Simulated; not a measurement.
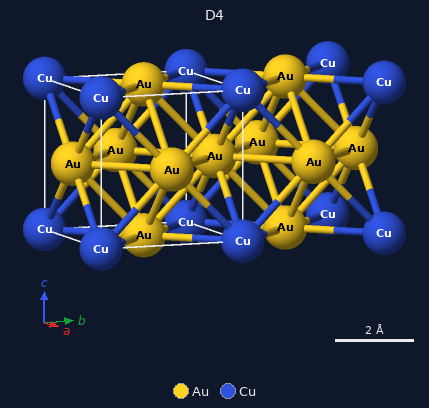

A crystal of CuAu₃ (set up in Pm-3m), relaxed (cell and atoms) with several dispersion corrections. The picture shows the result with D4. Style: ball-and-stick. Shown: the cell of the calculation, repeated 1 × 2 × 1 with one cell outlined, slightly off an axis.

Computed with an electronic-structure code: PBEsol, built-in PAW. (plane-wave cutoff 420 eV; k-point mesh 7 × 7 × 7; occupations fermi-dirac; smearing width 0.05 eV; no spin polarisation; cell and atoms relaxed; force threshold 0.01 eV/Å)

| dispersion correction | volume (Å³/atom) | a (Å) |
| --- | --- | --- |
| D4 | 15.377 | 3.947 |
| D3(BJ)-ATM | ? | ? |
| D3(BJ) | 15.133 | 3.926 |
| none | 15.673 | 3.973 |

Estimate the missing row from the others, and compare with the calculation.

Answer. With D3(BJ)-ATM the volume falls between D3(BJ) (15.133) and D4 (15.377). The calculation gives 15.289 Å³/atom (a = 3.940 Å). In order of volume: D3(BJ) < D3(BJ)-ATM < D4 < none; the spread is 3.6 %.

Each member starts from this one structure; whether another phase lies lower wasn't checked.

Time and hardware: 4 timed runs behind this (inputs of 4 atoms) took 15 to 21 s of wall time each, on 2 threads of Intel Xeon at 2.5 GHz (Skylake/Cascade Lake). The hosts were shared with other jobs. The program was a development build.
